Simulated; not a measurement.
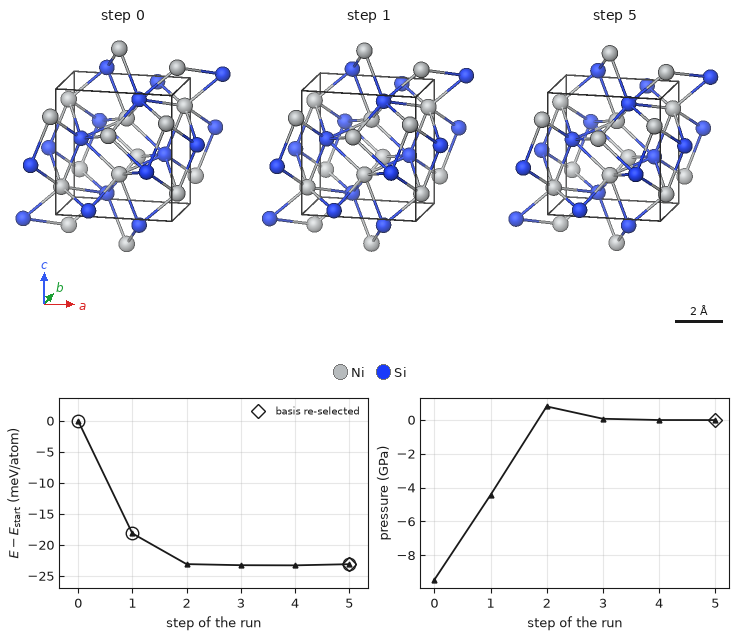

Frames of a relaxation of a crystal of SiNi (set up in Pnma), marked on the history of the run. The picture is a ball-and-stick view of the cell of the calculation, seen slightly off an axis.

The run lets cell and atoms move.

All numbers below come from Kohn-Sham DFT of a periodic cell, PBEsol with D3(BJ), built-in PAW.

The input:
```yaml
crystal:
  lattice:
    - [5.1731, 0.0, 0.0]
    - [0.0, 3.3381, 0.0]
    - [0.0, 0.0, 5.6049]
  atoms:
    - { symbol: Ni, position: [0.99221, 0.75, 0.81248], spin: 1.0 }
    - { symbol: Ni, position: [0.50779, 0.25, 0.31248], spin: 1.0 }
    - { symbol: Ni, position: [0.49221, 0.75, 0.68752], spin: 1.0 }
    - { symbol: Ni, position: [0.00779, 0.25, 0.18752], spin: 1.0 }
    - { symbol: Si, position: [0.67872, 0.25, 0.9175] }
    - { symbol: Si, position: [0.82128, 0.75, 0.4175] }
    - { symbol: Si, position: [0.17872, 0.25, 0.5825] }
    - { symbol: Si, position: [0.32128, 0.75, 0.0825] }
hamiltonian:
  xc: pbesol
  pseudopotentials: { kind: paw }
  dispersion: d3bj
magnetization:
  spin_polarized: true
kpoints:
  mp_grid: { grid: [5, 8, 5] }
scf:
  occupations: { method: fermi_dirac, width: 0.05 }
output:
  forces: true
  stress: true
  eigenvalues: true
relax:
  f_tol: 0.01
  max_steps: 40
  cell: { stress_tol: 0.05 }
```

Command:
```bash
dft run input.yaml --threads 4 --pin off --max-ram 11264MiB --backend cpu --events-out ev --progress --plain --runs-dir out
```

> What happens along the run?

After 4 accepted moves (5 points after the start) the energy has fallen by 23.1 meV per atom. Largest force component: 0.069 eV/Å at the start, 0.0074 eV/Å at the end. Pressure: −9.45 GPa at the start and −0.01 GPa at the end. At 1 point the geometry stayed and the basis and grid were re-selected for the new cell (energy shift of 0.2 meV per atom at most each time). The largest moves relative to the cell, 0.041 Å, are those of Si atoms. Largest moves by element: Si 0.041 Å, Ni 0.018 Å. The drawn cell changes as follows: a 5.173 → 5.018 Å (−3.0 %), b 3.338 → 3.357 Å (+0.6 %), c 5.605 → 5.434 Å (−3.0 %); the volume changes by −5.4 %. Near-neighbour distances that change, for instance: Ni–Si 2.400 → 2.354 Å, Ni–Si 2.319 → 2.279 Å, Ni–Si 2.384 → 2.349 Å, Ni–Si 2.278 → 2.247 Å. Bond angles that change, for instance: Ni–Si–Ni 88.1° → 91.0°, Si–Ni–Si 88.1° → 91.0°, Ni–Si–Ni 130.2° → 133.0°. The space group stays Pnma (No. 62). The program noted that the starting moments weren't kept. Energy changes below include the shifts from bases selected anew. From step 0 to 1: Si atoms move most (0.02 Å), volume −3.1 %, energy −18.1 meV per atom. From step 1 to 5: Si atoms move most (0.03 Å), volume −2.4 %, energy −5.0 meV per atom.

The PBEsol+D3(BJ) cell relaxation behind this (8 atoms in its input) needed 64 s of wall time on 4 threads of Arm Neoverse V1, with a peak memory of 0.71 GiB. The host was shared, and the program was a development build.
